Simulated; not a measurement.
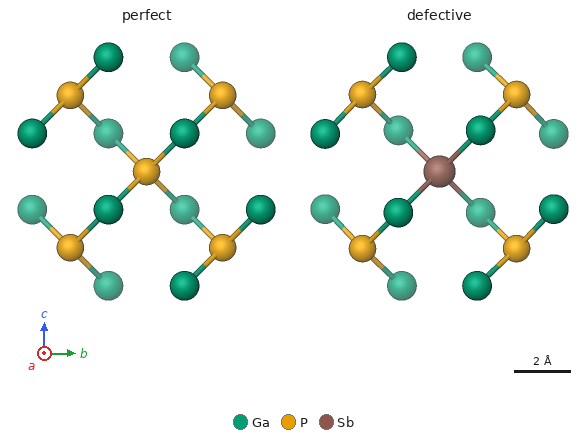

Left: perfect GaP. Right: the same region with one point defect, after relaxing the atoms in a supercell of 32 sites. A ball-and-stick model of the atoms within 5.4 Å of one point, in a slice 5.0 Å thick across the line of sight, seen along the a axis.

These are results of DFT PBE, scalar-relativistic, plane waves, PAW, not measurements. Set-up: plane-wave cutoff 420 eV; k-point mesh 2 × 2 × 2; occupations gaussian; smearing width 0.01 eV; mesh shifted by (0.5, 0.5, 0.5); no spin polarisation. The cell is small and the k-mesh coarse, so the numbers are rough. The axes drawn are those of the host's conventional cell.

Q: What kind of defect was made?

A: A phosphorus atom is replaced by antimony.

The charge state of the cell is 0.

Q: What does the relaxation do around it?

A: In the host the P atom has 4 Ga at 2.38 Å; the Sb atom ends with 4 Ga at 2.57 Å. Of the host's atoms, a gallium atom moves furthest from its site, by 0.19 Å.

Wall-clock times with 32 atoms in the input, where recorded: PBE single point, 14 s on 4 threads of Arm Neoverse V1; PBE relaxation, 30 s on 4 threads of AMD EPYC 9R45 (Zen 5). The times give a sense of scale, and aren't a controlled comparison. The machines were shared, and the program was a development build.
